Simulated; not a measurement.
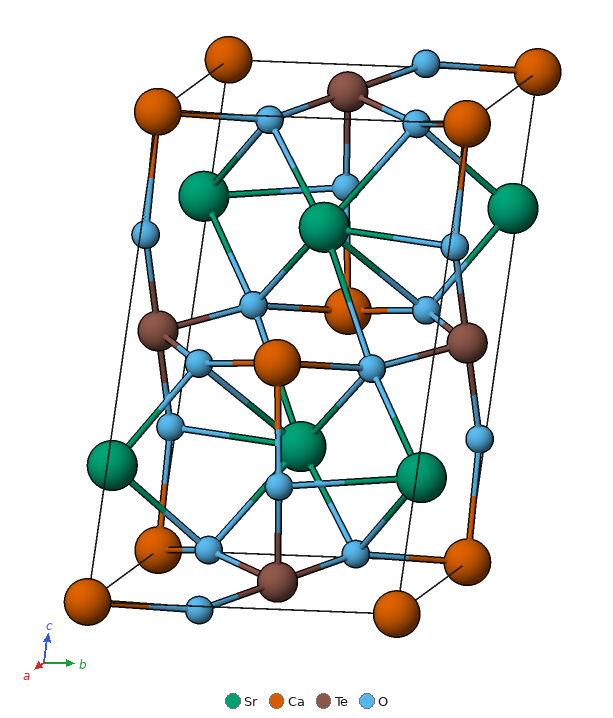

The structure above is drawn in ball-and-stick style and viewed slightly off an axis. Lines trace the edges of the conventional unit cell.

Sr$_{2}$CaTeO$_{6}$, space group P2_1/c (No. 14), a = 5.795 Å, b = 5.857 Å, c = 10.037 Å, α = 90.00°, β = 125.04°, γ = 90.00°. It goes back to a structure listed in the Materials Project. Earlier steps of the study may have refined or changed the cell and positions. It was the input of a calculation with the program.

This one geometry was computed with an electronic-structure code (DFT, plane waves, PAW) at five levels of theory: r2SCAN, PBE with spin-orbit coupling, PBE0, HSE06 and PBE. It was relaxed beforehand with r2SCAN.

Which level gives the highest pressure at this volume, and what does that say about its equilibrium volume?

Answer. Highest: PBE with spin-orbit coupling (4.4 GPa) and PBE (4.4 GPa), which points to the largest equilibrium volume. Lowest, with the smallest volume: PBE0 (-0.9 GPa) and HSE06 (-0.8 GPa). Levels within 0.5 GPa of each other can't be told apart.

How does the band gap change with the level of theory?

Answer. PBE: a gap of 3.67 eV, indirect; PBE with spin-orbit coupling: a gap of 3.67 eV, indirect; r2SCAN: a gap of 4.33 eV, indirect; HSE06: a gap of 5.39 eV, indirect; PBE0: a gap of 6.13 eV, indirect.

Collect the results in a table.

Answer.
| level | cutoff (eV) | k-mesh of the run's cell | gap (eV) | pressure (GPa) |
| --- | --- | --- | --- | --- |
| r2SCAN | 500 | 6×4×4 | 4.33 | 0.0 |
| PBE with spin-orbit coupling | 420 | 6×4×4 | 3.67 | 4.4 |
| PBE0 | 420 | 4×4×2 | 6.13 | -0.9 |
| HSE06 | 420 | 4×4×2 | 5.39 | -0.8 |
| PBE | 420 | 6×4×4 | 3.67 | 4.4 |

Gaps are taken on the k-mesh or band path of each run.

Cost: 5 timed runs behind this (inputs of 20 atoms) needed 16 s to 2.9 min of wall time each (median 57 s), on one NVIDIA H100 GPU, with 2 threads of AMD EPYC 7R13 (Zen 3). Of these: r2SCAN single point, 16 s; PBE band structure, 34 s; HSE06 single point, 2.6 min; PBE0 single point, 2.9 min. The times give a sense of scale, and aren't a controlled comparison. The hosts were shared, so the times are rough. The program was a development build.
